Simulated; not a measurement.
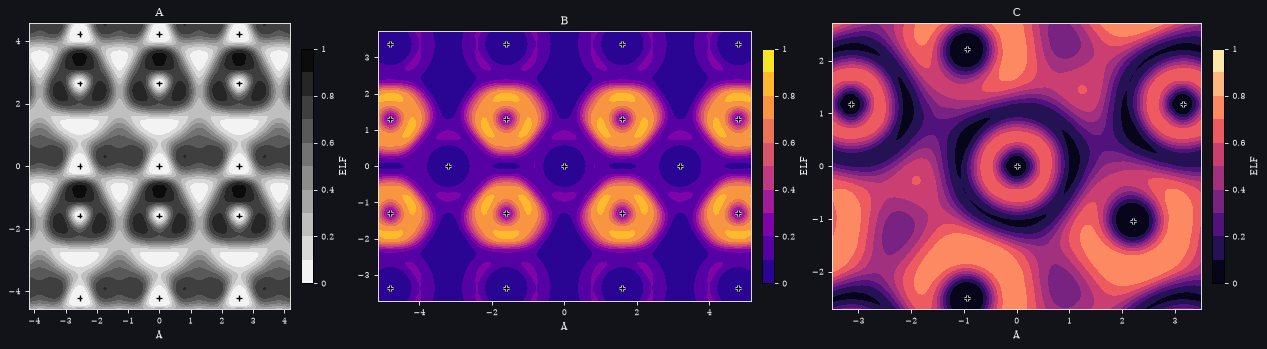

The electron localisation function of 3 systems, each on a plane through atoms (crosses mark nuclei in the plane).

Theory: DFT r2SCAN, scalar-relativistic, plane waves, PAW.

System 1: TiB, the (010) plane of the conventional cell. Space group Pnma; changed on purpose from its base cell (volume × 1.10, shape and atoms relaxed); computed pressure about −17 GPa in this cell; computed without spin polarisation.

System 2: BN, the (100) plane of the conventional cell. Space group P6₃mc; a cell that goes back to a database of computed crystals (as listed there, or changed since), not necessarily the ambient phase; computed pressure about −5 GPa in this cell.

```
CELL_PARAMETERS angstrom
2.55394 0.00000 0.00000
-1.27697 2.21178 0.00000
0.00000 0.00000 4.22685
ATOMIC_POSITIONS crystal
B 0.66667 0.33333 0.99972
B 0.33333 0.66667 0.49972
N 0.66667 0.33333 0.62528
N 0.33333 0.66667 0.12528
```

System 3: SnO$_{2}$, the (110) plane of the conventional cell. Space group P4₂/mnm.

```yaml
crystal:
  lattice:
    - [4.75979, 0.00000, 0.00000]
    - [0.00000, 4.75979, 0.00000]
    - [0.00000, 0.00000, 3.20071]
  atoms:
    - { symbol: Sn, position: [0.50000, 0.50000, 0.00000] }
    - { symbol: Sn, position: [0.00000, 0.00000, 0.50000] }
    - { symbol: O, position: [0.69408, 0.69408, 0.50000] }
    - { symbol: O, position: [0.80592, 0.19408, 0.00000] }
    - { symbol: O, position: [0.19408, 0.80592, 0.00000] }
    - { symbol: O, position: [0.30592, 0.30592, 0.50000] }
```

Match each panel to its system.

Answer. Panel A is system 2, BN: the plane holds B and N. B–N (1.58 Å): the ELF peaks at about 0.95 between the atoms, as expected for a polar covalent bond. Panel B is system 3, SnO$_{2}$: the plane holds Sn and O. Sn–O (2.06 Å): the ELF peaks at about 0.80 in the valence shell of O, 0.6 Å from its nucleus, and is about 0.25 at the midpoint; no shared electron pair shows on this line. Panel C is system 1, TiB: the plane holds Ti and B. Ti–B (2.41 Å): the ELF peaks at about 0.60 in the valence shell of B, 0.8 Å from its nucleus, and is about 0.20 at the midpoint.

Wall times: r2SCAN single point (4 atoms), 10 s on 2 threads; r2SCAN cell relaxation (6 atoms), 62 s on one thread; r2SCAN fixed-volume relaxation (8 atoms), 5.5 min on 2 threads. They ran on Intel Xeon at 2.5 GHz (Skylake/Cascade Lake). Launch command of the longest: `dft run input.yaml --threads 2 --pin off --max-ram 5120MiB --backend cpu --events-out ev --progress --plain --runs-dir out`. This isn't a like-for-like benchmark. The hosts were shared with other jobs. The program was a development build.
